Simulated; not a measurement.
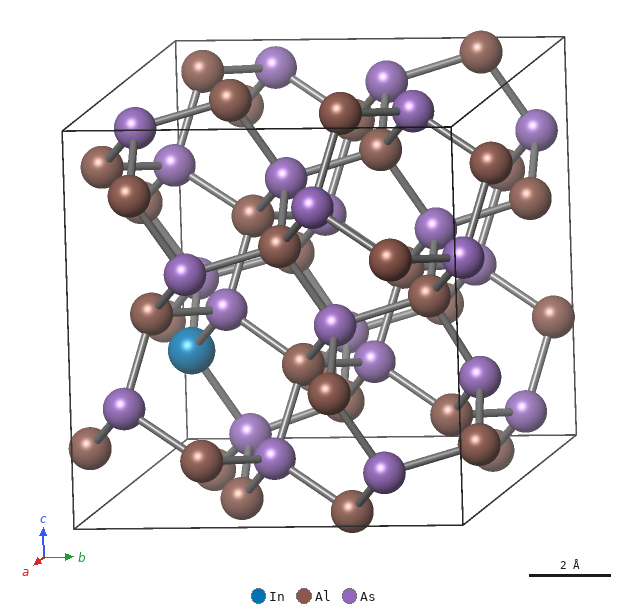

We look at a ball-and-stick model of the crystal slightly off an axis. The parallelepiped is the simulation cell. Cell: a = 10.462 Å, b = 10.462 Å, c = 10.462 Å, α = 84.00°, β = 84.00°, γ = 84.00°.

What is this?

Formula: Al$_{23}$InAs$_{24}$. The structure has R3 (No. 146) symmetry and a rhombohedral (trigonal R) lattice. It has 48 atoms to the cell (23 Al, 1 In, 24 As). Each In atom has four As in a tetrahedral arrangement at about 2.6 Å around it. The coordination shell of Al holds four As in a tetrahedral arrangement at about 2.5 Å. Within bonding distance, the neighbour counts come to As 4. The bonds build a three-dimensional framework.

Origin of the cell: a structure listed in the Materials Project, repeated into a supercell with a point defect put in. The atoms were relaxed in a fixed cell with DFT PBE, scalar-relativistic, plane waves, PAW.

The PBE relaxation behind this (48 atoms in its input) needed 5.1 min of wall time on 4 threads of AMD EPYC 7R43 (Zen 3), with a peak memory of 5.3 GiB. The host was shared, and the program was a development build.
